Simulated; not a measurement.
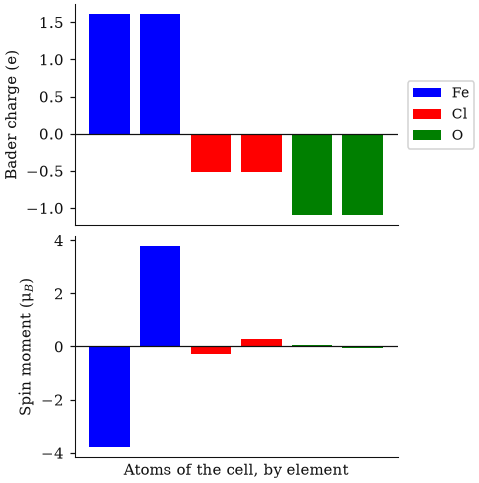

Write a caption with the findings.

Bader charges of the atoms (positive: electrons lost), with their spin moments below. System: FeClO, space group Pmmn, 6 atoms in the cell. Method: DFT with PBE, PAW plane waves, spin-polarised, 6×3×6 k mesh, 420 eV cutoff, Fermi-Dirac smearing of 0.1 eV.

The Bader charges are Fe +1.61 e, Cl −0.51 e and O −1.10 e. Summed over the cell, Fe gives up most (3.2 e) and O takes most (2.2 e). The largest moments sit on Fe, up to 3.8 μB, 1 up and 1 down; the cell's net moment is 0.0 μB.

The run behind this (6 atoms in its input) took 2.9 min on one thread (processor not recorded). The program was a development build.
